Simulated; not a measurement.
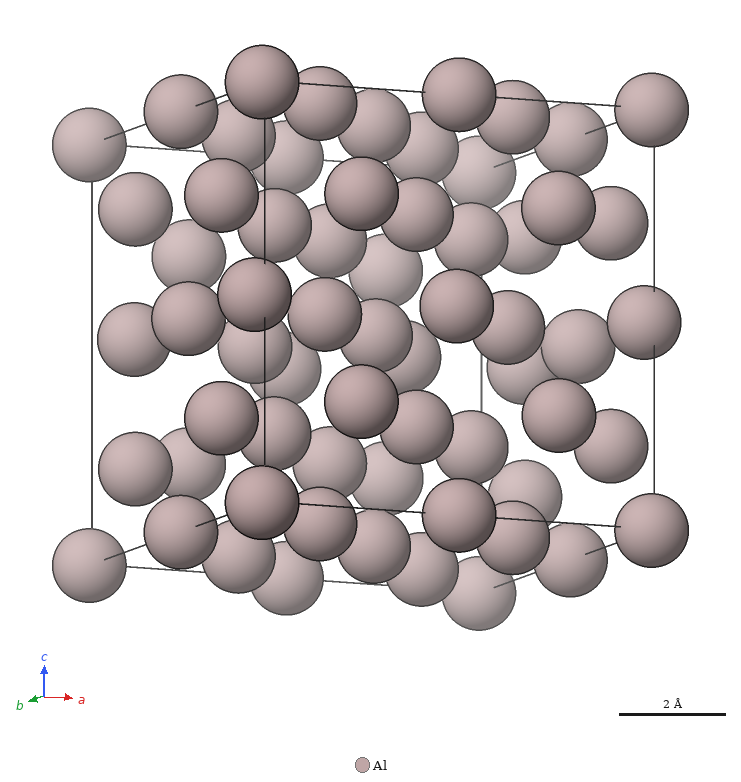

Figure 1. The starting structure (spheres-only view of the cell of the calculation, seen at an oblique angle). An atom can appear more than once, as a periodic image.

Nudged elastic band of Al (part 1 of 3)

System: Al (defect cell, 33 atoms in the cell).
Method: DFT PBE, scalar-relativistic, plane waves, PAW, no spin polarisation.

The structure derives from an entry of the Crystallography Open Database. It belongs to a series of runs on one base structure; here: band between the two ends.

**The program's output**
```
Warning: neb: disabling space-group detection — the band's intermediate images generally break the endpoint symmetry, so no spatial operation reduces the k-mesh or symmetrises the density, except that a semilocal band can use its path's symmetry ahead of convergence; time reversal is kept, so that k and −k are solved as one point where they differ and the mesh holds both, and exact exchange and, on two spinor components, a DFT+U term hold to it where the run has them: on two components no moment then forms, and a state that bears one, which a typed moment (crystal.atoms[].spin; refused beside efield: under a hybrid functional) reaches, can lie lower, under hf by electronvolts; crystal.symmetry.detect: false (a key that needs symmetry detection or time reversal refuses this as the deck is read) with time_reversal: false beside it drops time reversal too
Engine: dft, x86_64-unknown-linux-gnu
Pseudopotentials: kind: paw
Pseudopotential: Al, paw, valence charge 3, recommended cutoff 420 eV (normal), Al.paw
Functional definition: PBE
  parameter kappa = 0.804
  parameter beta = 0.06672455060314922
  exchange = pbe_x(kappa = kappa, mu = beta*pi^2/3)
  correlation = pbe_c(beta = beta)
parallel-image band execution: 2 concurrent image workers
NEB image 0
Crystal: 33 atoms, lattice volume = 532.394 Å³
Basis set: ecut = 420 eV, 10395 PW (Γ), exchange–correlation on 120×120×120 points (8 copies of the dense FFT grid, shifted against one another)
Bands: 83, of which v1, the nominal top of the filled ones, is band 50 counted from 1 (49 counted from 0)
Symmetry: 1 space group operations
k-points: 8
Non-local potential: Al, projectors of the file, l = 0: 2, l = 1: 2, l = 2: 1
PAW form: soft (Blöchl's): semilocal exchange-correlation on the pseudo side does not see the compensation charge
PAW one-centre angular grid: Al, 110 points (default); XC on 64 Gauss nodes
Initial density: superposition of atomic densities (neutral atoms: chi_scale 0, normalization atom), corrected by the library's trained network
Initial wavefunctions: pseudopotential atomic-orbital guess
Functional: x = pbe(κ = 0.804, μ = 0.2195149727645171), c = pbe(β = 0.06672455060314922)
SCF iter   1: F=—  HF=-17735.606044 eV  |F-HF|=—  |Δ(HF+E_count)|=         —  Δρ=2.02e-3  dr2=6.90e-2  ethr=1.77e-3  ⟨swp⟩=6.9  Hψ=3270  notcnv=0  defer=27
preconditioner: auto → Resta (q_TF=auto, 2.061 Å⁻¹)  ε∞=6.4  [insulator: Δε(μ)=0.112 eV  Ē_g=6.873 eV  σ=0.100 eV  W_gap=0.51  n_scr=80 (ndim 8)  ℏωp=16.0 eV  f_vac=0.000  D(μ)=6.35/eV (n_scr^D=26)  ε∞_Penn≈6.4]
SCF iter   2: F=—  HF=-17735.593165 eV  |F-HF|=—  |Δ(HF+E_count)|=   1.29e-2  Δρ=9.95e-4  dr2=1.07e-2  ethr=6.97e-5  ⟨swp⟩=1.1  Hψ=806  notcnv=0  defer=28
SCF iter   3: F=—  HF=-17735.590932 eV  |F-HF|=—  |Δ(HF+E_count)|=   2.23e-3  Δρ=2.39e-4  dr2=3.69e-4  ethr=1.08e-5  ⟨swp⟩=2.0  Hψ=778  notcnv=0  defer=28
SCF iter   4: F=—  HF=-17735.590893 eV  |F-HF|=—  |Δ(HF+E_count)|=   3.95e-5  Δρ=5.53e-5  dr2=1.39e-4  ethr=3.73e-7  ⟨swp⟩=2.0  Hψ=728  notcnv=0  defer=28
SCF iter   5: F=—  HF=-17735.590879 eV  |F-HF|=—  |Δ(HF+E_count)|=   1.41e-5  Δρ=1.49e-5  dr2=2.53e-6  ethr=1.41e-7  ⟨swp⟩=2.0  Hψ=643  notcnv=0  defer=28
SCF iter   6: F=—  HF=-17735.590823 eV  |F-HF|=—  |Δ(HF+E_count)|=   5.60e-5  Δρ=3.52e-6  dr2=1.12e-7  ethr=2.55e-9  ⟨swp⟩=2.0  Hψ=875  notcnv=0  defer=28
SCF iter   7: F=-17735.590823 eV  HF=-17735.590823 eV  |F-HF|=2.01e-9  |Δ(HF+E_count)|=   1.39e-8  Δρ=9.18e-7  dr2=5.67e-9  ethr=1.01e-10  ⟨swp⟩=3.0  Hψ=1489  notcnv=0
SCF 1 converged in 7 iterations: F = -17735.590823 eV  dr2 = 5.67e-9
  greatest PAW one-centre occupation: 0.481 electrons in one spin orbital (limit 2), on the Al atom at site 32 (counted from 0), in its partial waves of l = 0
NSCF: frozen V_eff on 8 k-points
NEB image 6
SCF iter   1: F=—  HF=-17735.606157 eV  |F-HF|=—  |Δ(HF+E_count)|=         —  Δρ=2.02e-3  dr2=6.91e-2  ethr=1.77e-3  ⟨swp⟩=6.8  Hψ=3249  notcnv=0  defer=21
preconditioner: auto → Kerker (q_TF=auto, 2.061 Å⁻¹)  [metal: Δε(μ)=0.107 eV  Ē_g=6.873 eV  σ=0.100 eV  W_gap=0.49  n_scr=80 (ndim 8)  ℏωp=16.0 eV  f_vac=0.000  D(μ)=6.50/eV (n_scr^D=26)]
SCF iter   2: F=—  HF=-17735.595993 eV  |F-HF|=—  |Δ(HF+E_count)|=   1.02e-2  Δρ=1.18e-3  dr2=2.20e-2  ethr=6.97e-5  ⟨swp⟩=1.0  Hψ=768  notcnv=0  defer=22
SCF iter   3: F=—  HF=-17735.591063 eV  |F-HF|=—  |Δ(HF+E_count)|=   4.93e-3  Δρ=1.32e-4  dr2=1.32e-4  ethr=2.22e-5  ⟨swp⟩=2.0  Hψ=779  notcnv=0  defer=22
SCF iter   4: F=—  HF=-17735.591035 eV  |F-HF|=—  |Δ(HF+E_count)|=   2.78e-5  Δρ=3.00e-5  dr2=6.37e-6  ethr=1.34e-7  ⟨swp⟩=2.0  Hψ=853  notcnv=0  defer=22
SCF iter   5: F=—  HF=-17735.590981 eV  |F-HF|=—  |Δ(HF+E_count)|=   5.40e-5  Δρ=5.88e-6  dr2=2.12e-7  ethr=6.43e-9  ⟨swp⟩=2.0  Hψ=864  notcnv=0  defer=22
SCF iter   6: F=-17735.590981 eV  HF=-17735.590981 eV  |F-HF|=4.44e-9  |Δ(HF+E_count)|=   2.41e-8  Δρ=1.05e-6  dr2=8.86e-9  ethr=1.01e-10  ⟨swp⟩=3.8  Hψ=1499  notcnv=0
SCF 2 converged in 6 iterations: F = -17735.590981 eV  dr2 = 8.86e-9
NSCF: frozen V_eff on 8 k-points
NEB end point (image 0): max|allowed force component| = 9.167e-3 eV/Å (the criterion of neb.relax_end_points is 1.000e-2)
NEB end point (image 6): max|allowed force component| = 8.162e-3 eV/Å (the criterion of neb.relax_end_points is 1.000e-2)
NEB image 1
SCF iter   1: F=—  HF=-17734.080901 eV  |F-HF|=—  |Δ(HF+E_count)|=         —  Δρ=2.19e-3  dr2=7.56e-2  ethr=1.77e-3  ⟨swp⟩=9.0  Hψ=3437  notcnv=0  defer=23
preconditioner: auto → Kerker (q_TF=auto, 2.061 Å⁻¹)  [metal: Δε(μ)=0.046 eV  Ē_g=6.874 eV  σ=0.100 eV  W_gap=0.24  n_scr=80 (ndim 8)  ℏωp=16.0 eV  f_vac=0.000  D(μ)=8.44/eV (n_scr^D=32)]
SCF iter   2: F=—  HF=-17734.069868 eV  |F-HF|=—  |Δ(HF+E_count)|=   1.10e-2  Δρ=1.22e-3  dr2=2.07e-2  ethr=7.64e-5  ⟨swp⟩=1.0  Hψ=768  notcnv=0  defer=31
SCF iter   3: F=—  HF=-17734.065790 eV  |F-HF|=—  |Δ(HF+E_count)|=   4.08e-3  Δρ=1.69e-4  dr2=1.79e-4  ethr=2.09e-5  ⟨swp⟩=2.0  Hψ=711  notcnv=0  defer=31
SCF iter   4: F=—  HF=-17734.065752 eV  |F-HF|=—  |Δ(HF+E_count)|=   3.89e-5  Δρ=2.73e-5  dr2=4.44e-6  ethr=1.81e-7  ⟨swp⟩=2.1  Hψ=825  notcnv=0  defer=31
SCF iter   5: F=—  HF=-17734.065753 eV  |F-HF|=—  |Δ(HF+E_count)|=   1.32e-6  Δρ=5.42e-6  dr2=2.25e-7  ethr=4.48e-9  ⟨swp⟩=2.2  Hψ=855  notcnv=0  defer=31
SCF iter   6: F=-17734.065753 eV  HF=-17734.065753 eV  |F-HF|=3.17e-9  |Δ(HF+E_count)|=   2.98e-8  Δρ=8.37e-7  dr2=5.71e-9  ethr=1.01e-10  ⟨swp⟩=3.9  Hψ=1502  notcnv=0
SCF 3 converged in 6 iterations: F = -17734.065753 eV  dr2 = 5.71e-9
  greatest PAW one-centre occupation: 0.520 electrons in one spin orbital (limit 2), on the Al atom at site 32 (counted from 0), in its partial waves of l = 0
NEB image 2
SCF iter   1: F=—  HF=-17729.717177 eV  |F-HF|=—  |Δ(HF+E_count)|=         —  Δρ=2.81e-3  dr2=1.06e-1  ethr=1.77e-3  ⟨swp⟩=8.1  Hψ=3569  notcnv=0  defer=21
preconditioner: auto → Kerker (q_TF=auto, 2.061 Å⁻¹)  [metal: Δε(μ)=0.040 eV  Ē_g=6.875 eV  σ=0.100 eV  W_gap=0.22  n_scr=80 (ndim 8)  ℏωp=16.0 eV  f_vac=0.000  D(μ)=11.26/eV (n_scr^D=80)]
SCF iter   2: F=—  HF=-17729.702261 eV  |F-HF|=—  |Δ(HF+E_count)|=   1.49e-2  Δρ=1.45e-3  dr2=2.28e-2  ethr=1.07e-4  ⟨swp⟩=1.0  Hψ=768  notcnv=0  defer=35
[...]
  greatest PAW one-centre occupation: 0.587 electrons in one spin orbital (limit 2), on the Al atom at site 32 (counted from 0), in its partial waves of l = 0
NEB image 3
preconditioner: auto → Kerker (q_TF=auto, 2.061 Å⁻¹)  [metal: Δε(μ)=0.024 eV  Ē_g=6.875 eV  σ=0.100 eV  W_gap=0.14  n_scr=80 (ndim 8)  ℏωp=16.0 eV  f_vac=0.000  D(μ)=14.30/eV (n_scr^D=92)]
  greatest PAW one-centre occupation: 0.616 electrons in one spin orbital (limit 2), on the Al atom at site 32 (counted from 0), in its partial waves of l = 0
NEB image 4
preconditioner: auto → Kerker (q_TF=auto, 2.061 Å⁻¹)  [metal: Δε(μ)=0.039 eV  Ē_g=6.875 eV  σ=0.100 eV  W_gap=0.22  n_scr=80 (ndim 8)  ℏωp=16.0 eV  f_vac=0.000  D(μ)=11.40/eV (n_scr^D=80)]
NEB image 5
preconditioner: auto → Kerker (q_TF=auto, 2.061 Å⁻¹)  [metal: Δε(μ)=0.043 eV  Ē_g=6.874 eV  σ=0.100 eV  W_gap=0.23  n_scr=80 (ndim 8)  ℏωp=16.0 eV  f_vac=0.000  D(μ)=8.64/eV (n_scr^D=32)]
NEB iter   1: max|band force component| = 1.157e1 eV/Å  barrier→ = 8.7427 eV  barrier← = 8.7429 eV  Δτ_max = 0.1995 Å  (43 SCF iters)
NEB image 1
Initial density: handed on by an earlier stage of this run
Initial wavefunctions: those handed on with the density
preconditioner: auto → Kerker (q_TF=auto, 2.061 Å⁻¹)  [metal: Δε(μ)=0.021 eV  Ē_g=6.874 eV  σ=0.100 eV  W_gap=0.12  n_scr=80 (ndim 8)  ℏωp=16.0 eV  f_vac=0.000  D(μ)=10.66/eV (n_scr^D=80)]
  greatest PAW one-centre occupation: 0.496 electrons in one spin orbital (limit 2), on the Al atom at site 32 (counted from 0), in its partial waves of l = 0
NEB image 2
preconditioner: auto → Kerker (q_TF=auto, 2.061 Å⁻¹)  [metal: Δε(μ)=0.036 eV  Ē_g=6.875 eV  σ=0.100 eV  W_gap=0.20  n_scr=80 (ndim 8)  ℏωp=16.0 eV  f_vac=0.000  D(μ)=13.16/eV (n_scr^D=80)]
  greatest PAW one-centre occupation: 0.538 electrons in one spin orbital (limit 2), on the Al atom at site 32 (counted from 0), in its partial waves of l = 0
NEB image 3
preconditioner: auto → Kerker (q_TF=auto, 2.061 Å⁻¹)  [metal: Δε(μ)=0.005 eV  Ē_g=6.876 eV  σ=0.100 eV  W_gap=0.03  n_scr=80 (ndim 8)  ℏωp=16.0 eV  f_vac=0.000  D(μ)=15.98/eV (n_scr^D=122)]
  greatest PAW one-centre occupation: 0.568 electrons in one spin orbital (limit 2), on the Al atom at site 32 (counted from 0), in its partial waves of l = 0
NEB image 4
preconditioner: auto → Kerker (q_TF=auto, 2.061 Å⁻¹)  [metal: Δε(μ)=0.037 eV  Ē_g=6.875 eV  σ=0.100 eV  W_gap=0.21  n_scr=80 (ndim 8)  ℏωp=16.0 eV  f_vac=0.000  D(μ)=13.52/eV (n_scr^D=80)]
  greatest PAW one-centre occupation: 0.541 electrons in one spin orbital (limit 2), on the Al atom at site 32 (counted from 0), in its partial waves of l = 0
NEB image 5
preconditioner: auto → Kerker (q_TF=auto, 2.061 Å⁻¹)  [metal: Δε(μ)=0.020 eV  Ē_g=6.874 eV  σ=0.100 eV  W_gap=0.11  n_scr=80 (ndim 8)  ℏωp=16.0 eV  f_vac=0.000  D(μ)=10.90/eV (n_scr^D=80)]
NEB iter   2: max|band force component| = 5.337e0 eV/Å  barrier→ = 3.3410 eV  barrier← = 3.3411 eV  Δτ_max = 0.1703 Å  (30 SCF iters)
[... from here on the SCF iterations and repeated set-up lines of each step are left out, up to the last step ...]
NEB image 1
NEB image 2
NEB image 3
NEB image 4
NEB image 5
NEB iter   3: max|band force component| = 1.816e0 eV/Å  barrier→ = 1.5809 eV  barrier← = 1.5811 eV  Δτ_max = 0.0931 Å  (28 SCF iters)
NEB image 1
NEB image 2
NEB image 3
NEB image 4
NEB image 5
NEB iter   4: max|band force component| = 4.275e-1 eV/Å  barrier→ = 1.2635 eV  barrier← = 1.2637 eV  CI = image 3  Δτ_max = 0.0310 Å  (28 SCF iters)
NEB image 1
NEB image 2
NEB image 3
NEB image 4
NEB image 5
NEB iter   5: max|band force component| = 4.607e-2 eV/Å  barrier→ = 1.2390 eV  barrier← = 1.2392 eV  CI = image 3  Δτ_max = 0.0095 Å  (25 SCF iters)
NEB image 1
NEB image 2
NEB image 3
NEB image 4
NEB image 5
NEB iter   6: max|band force component| = 2.351e-2 eV/Å  barrier→ = 1.2382 eV  barrier← = 1.2384 eV  CI = image 3  Δτ_max = 0.0368 Å  (22 SCF iters)
NEB image 3
NEB iter   7: max|band force component| = 1.248e-1 eV/Å  barrier→ = 1.2307 eV  barrier← = 1.2308 eV  CI = image 3  Δτ_max = 0.0185 Å  (5 SCF iters)
NEB image 1
NEB image 2
NEB image 3
NEB image 4
NEB image 5
NEB iter   8: max|band force component| = 1.309e-1 eV/Å  barrier→ = 1.2230 eV  barrier← = 1.2232 eV  CI = image 3  Δτ_max = 0.0184 Å  (23 SCF iters)
NEB image 1
NEB image 2
NEB image 3
NEB image 4
NEB image 5
NEB iter   9: max|band force component| = 1.398e-1 eV/Å  barrier→ = 1.2131 eV  barrier← = 1.2133 eV  CI = image 3  Δτ_max = 0.0369 Å  (25 SCF iters)
NEB image 1
NEB image 2
NEB image 3
NEB image 4
NEB image 5
NEB iter  10: max|band force component| = 1.610e-1 eV/Å  barrier→ = 1.1869 eV  barrier← = 1.1871 eV  CI = image 3  Δτ_max = 0.0737 Å  (25 SCF iters)
NEB image 1
NEB image 2
NEB image 3
NEB image 4
NEB image 5
NEB iter  11: max|band force component| = 2.335e-1 eV/Å  barrier→ = 1.1110 eV  barrier← = 1.1111 eV  CI = image 3  Δτ_max = 0.1462 Å  (25 SCF iters)
NEB image 1
NEB image 2
NEB image 3
NEB image 4
NEB image 5
NEB iter  12: max|band force component| = 3.084e-1 eV/Å  barrier→ = 0.8999 eV  barrier← = 0.9000 eV  CI = image 3  Δτ_max = 0.1456 Å  (30 SCF iters)
NEB image 1
NEB image 2
NEB image 3
NEB image 4
NEB image 5
NEB iter  13: max|band force component| = 1.763e-1 eV/Å  barrier→ = 0.7332 eV  barrier← = 0.7334 eV  CI = image 3  Δτ_max = 0.1463 Å  (28 SCF iters)
NEB image 1
NEB image 2
NEB image 3
NEB image 4
NEB image 5
NEB iter  14: max|band force component| = 1.660e-1 eV/Å  barrier→ = 0.7026 eV  barrier← = 0.7027 eV  CI = image 3  Δτ_max = 0.0541 Å  (28 SCF iters)
NEB image 1
NEB image 2
NEB image 3
NEB image 4
NEB image 5
NEB iter  15: max|band force component| = 8.644e-2 eV/Å  barrier→ = 0.6881 eV  barrier← = 0.6883 eV  CI = image 3  Δτ_max = 0.0504 Å  (25 SCF iters)
NEB image 1
NEB image 2
NEB image 3
NEB image 4
NEB image 5
NEB iter  16: max|band force component| = 1.012e-1 eV/Å  barrier→ = 0.6844 eV  barrier← = 0.6845 eV  CI = image 3  Δτ_max = 0.0254 Å  (26 SCF iters)
NEB image 1
NEB image 2
NEB image 3
NEB image 4
NEB image 5
NEB iter  17: max|band force component| = 5.744e-2 eV/Å  barrier→ = 0.6818 eV  barrier← = 0.6819 eV  CI = image 3  Δτ_max = 0.0486 Å  (25 SCF iters)
NEB image 1
NEB image 2
NEB image 3
NEB image 4
NEB image 5
NEB image 1
NEB image 2
NEB image 4
NEB image 5
NEB image 3
NEB image 3, as the band closes
NEB point 1 about image 3
NEB point 2 about image 3
NEB point 3 about image 3
NEB point 4 about image 3
NEB point 5 about image 3
NEB point 6 about image 3
NEB point 7 about image 3
NEB point 8 about image 3
NEB point 9 about image 3
NEB point 10 about image 3
NEB point 11 about image 3
NEB point 12 about image 3
NEB point 13 about image 3
NEB point 14 about image 3
NEB point 15 about image 3
NEB point 16 about image 3
NEB point 17 about image 3
NEB image 0, as the band closes
NEB point 1 about image 0
NEB point 2 about image 0
NEB point 3 about image 0
NEB point 4 about image 0
NEB iter  18: max|band force component| = 1.674e-2 eV/Å  barrier→ = 0.6812 eV  barrier← = 0.6813 eV  CI = image 3  CI's point: of higher order  Δτ_max = 0.2000 Å  (161 SCF iters)
NEB image 1
NEB image 2
NEB image 3
NEB image 4
NEB image 5
NEB iter  19: max|band force component| = 5.195e-1 eV/Å  barrier→ = 0.6741 eV  barrier← = 0.6743 eV  CI = image 3  Δτ_max = 0.0579 Å  (28 SCF iters)
NEB image 1
NEB image 2
NEB image 3
NEB image 4
NEB image 5
NEB iter  20: max|band force component| = 1.947e-1 eV/Å  barrier→ = 0.6722 eV  barrier← = 0.6724 eV  CI = image 3  Δτ_max = 0.0426 Å  (25 SCF iters)
NEB image 1
NEB image 2
NEB image 3
NEB image 4
NEB image 5
NEB iter  21: max|band force component| = 5.909e-2 eV/Å  barrier→ = 0.6702 eV  barrier← = 0.6703 eV  CI = image 3  Δτ_max = 0.0669 Å  (25 SCF iters)
NEB image 1
NEB image 2
NEB image 3
NEB image 4
NEB image 5
NEB iter  22: max|band force component| = 1.016e-1 eV/Å  barrier→ = 0.6642 eV  barrier← = 0.6644 eV  CI = image 3  Δτ_max = 0.0336 Å  (25 SCF iters)
NEB image 1
NEB image 2
NEB image 3
NEB image 4
NEB image 5
NEB iter  23: max|band force component| = 1.220e-1 eV/Å  barrier→ = 0.6605 eV  barrier← = 0.6606 eV  CI = image 3  Δτ_max = 0.0336 Å  (25 SCF iters)
NEB image 1
NEB image 2
NEB image 3
NEB image 4
NEB image 5
NEB iter  24: max|band force component| = 1.286e-1 eV/Å  barrier→ = 0.6576 eV  barrier← = 0.6577 eV  CI = image 3  Δτ_max = 0.0671 Å  (25 SCF iters)
NEB image 1
NEB image 2
NEB image 3
NEB image 4
NEB image 5
NEB iter  25: max|band force component| = 1.274e-1 eV/Å  barrier→ = 0.6521 eV  barrier← = 0.6523 eV  CI = image 3  Δτ_max = 0.1113 Å  (25 SCF iters)
NEB image 1
preconditioner: auto → Kerker (q_TF=auto, 2.061 Å⁻¹)  [metal: Δε(μ)=0.097 eV  Ē_g=6.872 eV  σ=0.100 eV  W_gap=0.45  n_scr=80 (ndim 8)  ℏωp=16.0 eV  f_vac=0.000  D(μ)=14.28/eV (n_scr^D=92)]
NEB image 2
preconditioner: auto → Kerker (q_TF=auto, 2.061 Å⁻¹)  [metal: Δε(μ)=0.009 eV  Ē_g=6.871 eV  σ=0.100 eV  W_gap=0.05  n_scr=80 (ndim 8)  ℏωp=16.0 eV  f_vac=0.000  D(μ)=10.19/eV (n_scr^D=56)]
NEB image 3
preconditioner: auto → Kerker (q_TF=auto, 2.061 Å⁻¹)  [metal: Δε(μ)=0.024 eV  Ē_g=6.868 eV  σ=0.100 eV  W_gap=0.13  n_scr=80 (ndim 8)  ℏωp=16.0 eV  f_vac=0.000  D(μ)=10.51/eV (n_scr^D=56)]
NEB image 4
preconditioner: auto → Kerker (q_TF=auto, 2.061 Å⁻¹)  [metal: Δε(μ)=0.023 eV  Ē_g=6.869 eV  σ=0.100 eV  W_gap=0.13  n_scr=80 (ndim 8)  ℏωp=16.0 eV  f_vac=0.000  D(μ)=9.85/eV (n_scr^D=56)]
NEB image 5
preconditioner: auto → Kerker (q_TF=auto, 2.061 Å⁻¹)  [metal: Δε(μ)=0.079 eV  Ē_g=6.872 eV  σ=0.100 eV  W_gap=0.42  n_scr=80 (ndim 8)  ℏωp=16.0 eV  f_vac=0.000  D(μ)=9.46/eV (n_scr^D=56)]
NEB iter  26: max|band force component| = 5.527e-2 eV/Å  barrier→ = 0.6495 eV  barrier← = 0.6497 eV  CI = image 3  Δτ_max = 0.0230 Å  (26 SCF iters)
```

Run time: the PBE path search behind this (33 atoms in its input) took 22 min of wall time on 2 threads of Intel Xeon Platinum 8488C (Sapphire Rapids), with a peak memory of 2.1 GiB. The command was `dft run input.yaml --threads 2 --pin off --max-ram 5120MiB --backend cpu --events-out ev --progress --plain --runs-dir out`. The host was shared, so the time is rough. The program was a development build.
